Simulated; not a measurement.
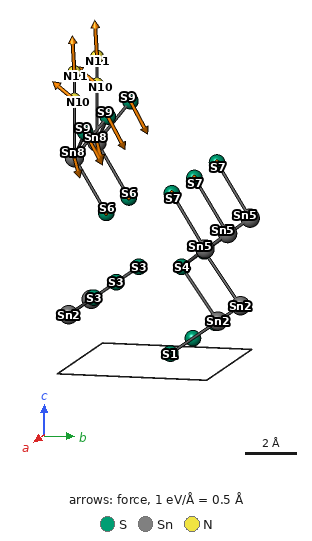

Starting geometry of a slab of composition Sn3S6N2 (cut from the P-3m1 phase) with the computed forces as orange arrows. Style: ball-and-stick. Shown: the 2 × 1 repeat of the cell, outlined in the plane, without the vacuum, slightly off an axis.

Case: N2 put at a top Sn site. The slab is the (1 0 0) face of SnS2 with N2 on it. 4 atoms are held fixed.

Level of theory: DFT PBEsol, scalar-relativistic, plane waves, PAW.

Input file:
```yaml
crystal:
  lattice:
    - [3.6513143051, 0.0, 0.0]
    - [0.0, 6.0589189161, 0.0]
    - [0.0, 0.0, 28.5323491878]
  atoms:
    - { symbol: S, position: [0.0, 0.7567569611, 0.2979074714] }
    - { symbol: Sn, position: [0.5, 0.0, 0.3348495277] }
    - { symbol: S, position: [0.0, 0.2432430389, 0.3717915839] }
    - { symbol: S, position: [0.5, 0.7567569611, 0.4087336401] }
    - { symbol: Sn, position: [0.0, -0.0112110278, 0.4465708966] }
    - { symbol: S, position: [0.5, 0.2519087221, 0.4796611965] }
    - { symbol: S, position: [0.0, 0.7669942475, 0.522471129] }
    - { symbol: Sn, position: [0.5, 0.0386953091, 0.555062292] }
    - { symbol: S, position: [0.0, 0.186605907, 0.6031906959] }
    - { symbol: "N", position: [0.5, 0.0386953091, 0.6361357574] }
    - { symbol: "N", position: [0.5, 0.0386953091, 0.674688489] }
basis:
  ecutwfc: 420
kpoints:
  mp_grid: { grid: [7, 5, 1] }
hamiltonian:
  xc: pbesol
scf:
  occupations: { method: gaussian, width: 0.05 }
output:
  forces: true
  eigenvalues: true
  write_density: true
  write_potential: true
  elf: true
  volumetric_format: npy
relax:
  adjacent_minimum: "off"
  f_tol: 0.03
  max_steps: 70
  constraints: [{ sites: [0, 1, 2, 3] }]
efield:
  axis: 3
  dipole_correction: true
  ramp_width: 0.04
```

Launched with:
```bash
dft run input.yaml --threads 2 --pin off --max-ram 5120MiB --backend cpu --events-out ev --progress --plain --runs-dir out
```

### Is this structure relaxed? If not, where do the atoms go?

It isn't relaxed: the largest force vector, on S9, is 3.01 eV/Å. The final displacements follow the starting forces only in part (cosine between the two patterns 0.31). The energy falls by 2.311 eV per cell of the calculation in 23 accepted moves (28 points after the start). The largest force component left free by the constraints goes from 3 to 0.0024 eV/Å. The line search rejected the trial steps at points 12, 19, 23, 25 of the run, counted from 0. 1 step only repeated the SCF at the same geometry. The largest move is that of N11, 2.33 Å within the plane. Largest moves by element: N 2.33 Å, S 0.08 Å, Sn 0.02 Å. The cell doesn't change. Among the contacts that change: S9–N10 2.240 → 3.664 Å, Sn8–N10 2.313 → 3.204 Å, S7–Sn8 2.628 → 2.622 Å. Near contacts open: Sn8–N10 (2.31 → 3.20 Å). Cost: 17 min on 2 threads of Arm Neoverse V1, on a shared host, peak memory 0.93 GiB.

Limits of the set-up: the periodic images lie only 3.7 Å apart, so the values are limited by the cell's size.
